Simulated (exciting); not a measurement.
**A series of single points on RbCl**

System: RbCl (Pm-3m, 2 atoms in the cell).
Method: Kohn-Sham DFT of a periodic cell, PBE, all-electron LAPW+lo, shipped species files, no spin polarisation (exciting sodium).

The 6 runs differ only in the geometry, by an even scaling of the cell at fixed fractional positions. The structure derives from a Materials Project entry.

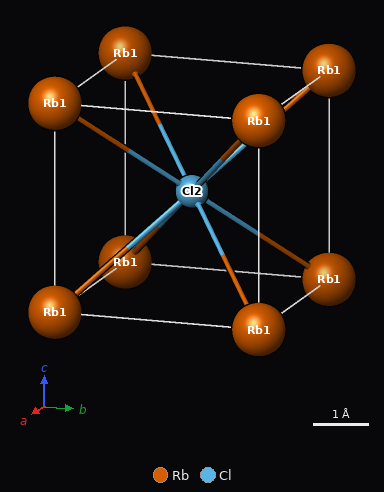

Figure 1. The structure of run 4 (ball-and-stick view of the cell of the calculation, seen slightly off an axis; atoms are numbered from 1 in the order of the input).

## Input of run 4
```
<input>
  <title>RbCl</title>
  <structure speciespath="./" tshift="false">
    <crystal scale="1">
      <basevect>7.437906298504 0.000000000000 0.000000000000</basevect>
      <basevect>0.000000000000 7.437906298504 0.000000000000</basevect>
      <basevect>0.000000000000 0.000000000000 7.437906298504</basevect>
    </crystal>
    <species speciesfile="Rb.xml" rmt="2.29">
      <atom coord="0.000000000000 0.000000000000 0.000000000000"/>
    </species>
    <species speciesfile="Cl.xml" rmt="1.9">
      <atom coord="0.500000000000 0.500000000000 0.500000000000"/>
    </species>
  </structure>
  <groundstate do="fromscratch" ngridk="7 7 7" rgkmax="7" gmaxvr="14" lmaxapw="10" lmaxmat="10" lmaxvr="8" xctype="GGA_PBE" stype="Fermi Dirac" swidth="0.00183747" nempty="10" ValenceRelativity="iora*" epsengy="1e-06" epspot="1e-06" maxscl="80" tforce="true" outputlevel="normal"/>
</input>
```

Command:
```bash
OMP_NUM_THREADS=1 exciting_smp
```

Lattice vectors (Å) and fractional positions of run 4:
```
   3.935971    0.000000    0.000000
   0.000000    3.935971    0.000000
   0.000000    0.000000    3.935971
Rb  0.000000  0.000000  0.000000
Cl  0.500000  0.500000  0.500000
```

Run 2 has the same physical settings and fractional positions; its lattice vectors (Å) are:
```
   3.882775    0.000000    0.000000
   0.000000    3.882775    0.000000
   0.000000    0.000000    3.882775
```

## Results, with one run withheld

| run | volume per atom (Å³) | free energy per atom, from the lowest run given (meV) | gap on the mesh (eV) |
| --- | --- | --- | --- |
| 1 | 28.658 | 22.46 | 5.30 |
| 2 | 29.268 | ? | ? |
| 3 | 29.878 | 8.59 | 5.10 |
| 4 | 30.488 | 4.09 | 5.01 |
| 5 | 31.098 | 1.30 | 4.92 |
| 6 | 31.707 | 0.00 | 4.84 |

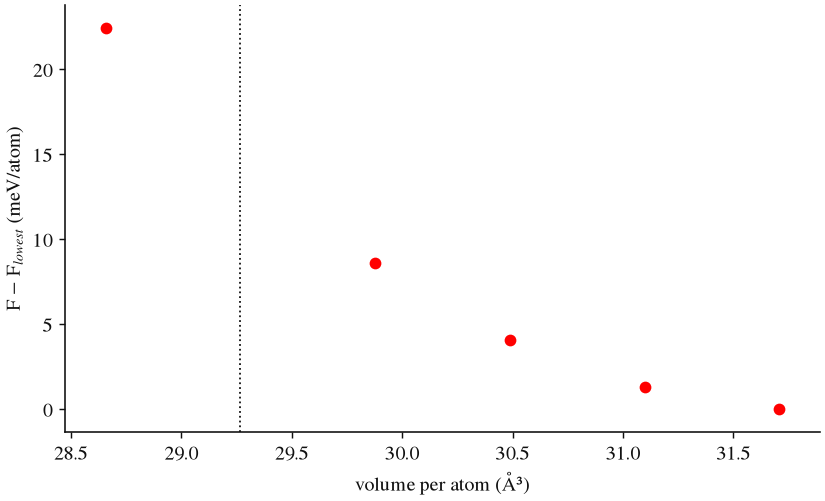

Figure 2. Free energy per atom of the runs given; the dotted line marks run 2.

What should run 2 give?

A cubic polynomial in V^(−2/3) (the Birch–Murnaghan form), fitted to the 5 runs given, misses them by at most 0.03 meV per atom. With x = V^(−2/3) − 0.10281 Å⁻², it reads F = 5.0827 + 2937.6 x + 3.9178e+05 x² − 7.6136e+06 x³ (meV per atom). At run 2 it gives 14.68 meV per atom, and the run itself gives 14.34. The fit has no minimum inside this range. The gap on the mesh goes, without turning, from 5.30 eV in run 1 to 4.84 eV in run 6; run 2 has 5.20 eV. These are gaps of this functional on this mesh, which can miss the band edges; they aren't the measured gap.

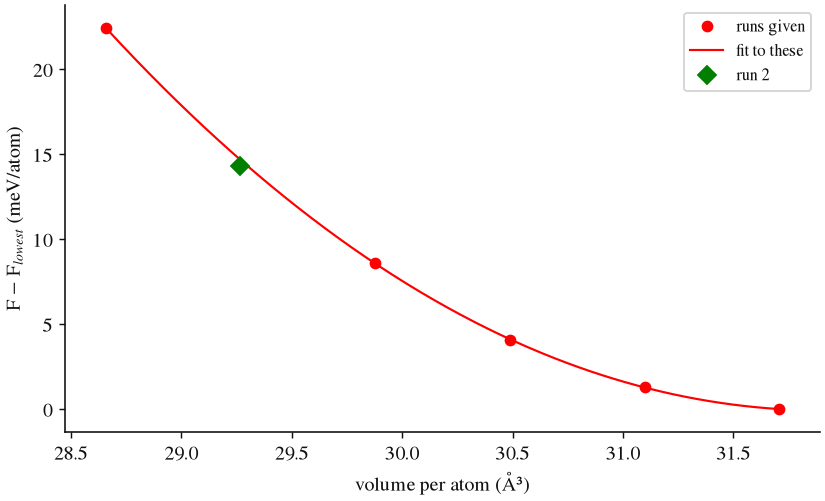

Figure 3. The fit and the withheld run.

## Some lines of the output (run 2)
```
[...]
 Absolute change in total energy   (target) :  0.290220E-03  ( 0.100000E-05)
 Total energy                               :     -3443.12122220
 Fermi energy                               :         0.14666908
 Estimated fundamental gap                  :         0.19111205
 Absolute change in total energy   (target) :  0.662839E-04  ( 0.100000E-05)
 Total energy                               :     -3443.12120824
 Fermi energy                               :         0.14666912
 Estimated fundamental gap                  :         0.19111202
 Absolute change in total energy   (target) :  0.139584E-04  ( 0.100000E-05)
 Total energy                               :     -3443.12120786
 Absolute change in total energy   (target) :  0.381039E-06  ( 0.100000E-05)
 Total energy                               :     -3443.12120783
 Absolute change in total energy   (target) :  0.267073E-07  ( 0.100000E-05)
 Total energy                               :     -3443.12120777
```

Wall-clock times with 2 atoms in the input: PBE equation of state (5 runs), 31 to 53 s each; PBE single point, 48 s. They ran on one thread of Intel Xeon 6975P-C (Granite Rapids). This isn't a like-for-like benchmark. The hosts were shared with other jobs, which can slow a run.
